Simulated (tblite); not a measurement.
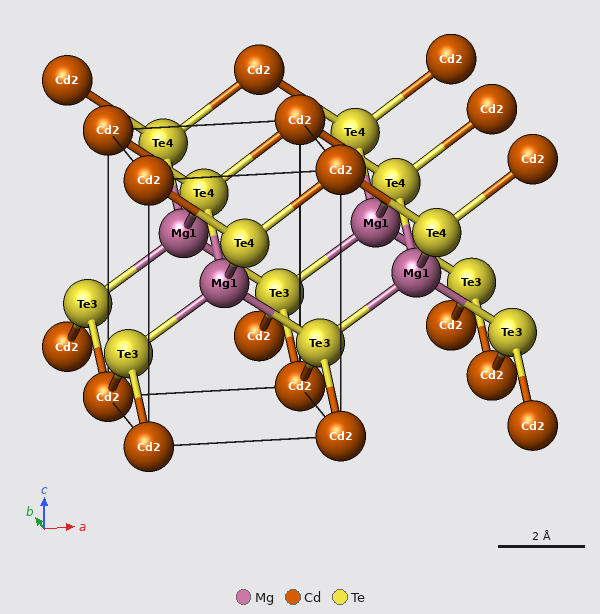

Fig. 1: The input geometry (ball-and-stick view of the cell of the calculation, repeated 2 × 2 × 1, seen slightly off an axis; atoms are numbered from 1 in the order of the input). Near neighbours in the crystal (not all of them lie inside the picture): Mg has 4 Te at 2.80 Å; Cd has 4 Te at 2.84 Å; Te has 2 Cd at 2.84 Å and 2 Mg at 2.80 Å.

Run report: MgCdTe2, single-point calculation

System: MgCdTe2 (P-4m2, 4 atoms in the cell).
Method: with the settings of its input (tblite 0.8.0).

The structure derives from a Materials Project entry. Some settings of this run were made unusual or wrong on purpose. The geometry comes from this level: r2SCAN.

**Output**
```
------------------------------------------------------------
  cycle        total energy    energy error   density error
------------------------------------------------------------
      1     -74.38660974778  -7.4267168E+01   6.3069733E-01
      2     -74.74758368861  -3.6097394E-01   2.6908807E-01
      3     -74.79735120973  -4.9767521E-02   2.4282533E-01
      4     -74.91682231697  -1.1947111E-01   1.1936871E-02
      5     -74.91721254949  -3.9023252E-04   2.9325251E-03
------------------------------------------------------------

 total:                                   0.265 sec
energy_per_cell -254.82514881921466
homo -9.203447913288796
lumo -8.978707447837175
stress [[0.20693709253419568, -1.773327108762191e-07, 1.1377838977437525e-07], [-1.7733271086250106e-07, 0.20692469949285536, -5.2927113524996574e-08], [1.137783896612524e-07, -5.292711342792069e-08, -0.06425065031512495]]
charges [0.25338932165323225, 0.14135447710698967, -0.19733593502913263, -0.1973353274121344]
electrons 16.0
```

This output came from the following input.

**Input file**
```python
import json
from ase import Atoms
from ase.build import make_supercell
from ase.units import Bohr, GPa, Hartree
from tblite.interface import Calculator

atoms = Atoms(['Mg', 'Cd', 'Te', 'Te'],
              cell=[[4.61297242, 0.0, 0.0], [0.0, 4.61297242, 0.0], [0.0, 0.0, 6.48564409]],
              scaled_positions=[[0.5, 0.5, 0.5], [0.0, 0.0, 0.0], [0.0, 0.5, 0.255698383], [0.5, 0.0, 0.744301617]],
              pbc=True)
cluster = make_supercell(atoms, [[2, 0, 0], [0, 2, 0], [0, 0, 2]])
calc = Calculator('GFN1-xTB', cluster.numbers, cluster.positions / Bohr, lattice=cluster.cell[:] / Bohr, periodic=cluster.pbc)
calc.set('temperature', 0.02 / Hartree)
calc.set('max-iter', 150)
calc.set('accuracy', 1000.0)
res = calc.singlepoint()
levels = res.get('orbital-energies') * Hartree
nv = round(res.get('orbital-occupations').sum() / 2)
cells = len(cluster) // len(atoms)
out = {'energy_per_cell': res.get('energy') * Hartree / cells, 'homo': levels[nv - 1], 'lumo': levels[nv],
       'stress': (-res.get('virial') * Hartree / cluster.get_volume() / GPa).tolist(), 'charges': res.get('charges')[:len(atoms)].tolist(), 'electrons': 2 * nv / cells}
json.dump(out, open('results.json', 'w'))
for key, value in out.items():
    print(key, value)
```

Command:
```bash
python run.py
```

**What the run reported**

- outcome: converged
- space group (tolerance 0.01 Å): P-4m2 (115)
- electrons treated: 16
- total energy: −254.8251 eV
- band gap: 0.22 eV
- pressure: 0.12 GPa
- hardware: 1 thread of Arm Neoverse V2, 24 GiB of memory available, shared host
- wall time: 0.79 s
- peak memory: 0.1 GiB

**Diagnosis**

Some settings of this run were drawn to be unusual or wrong. It converged; results that depend on the unusual settings are not reference values.
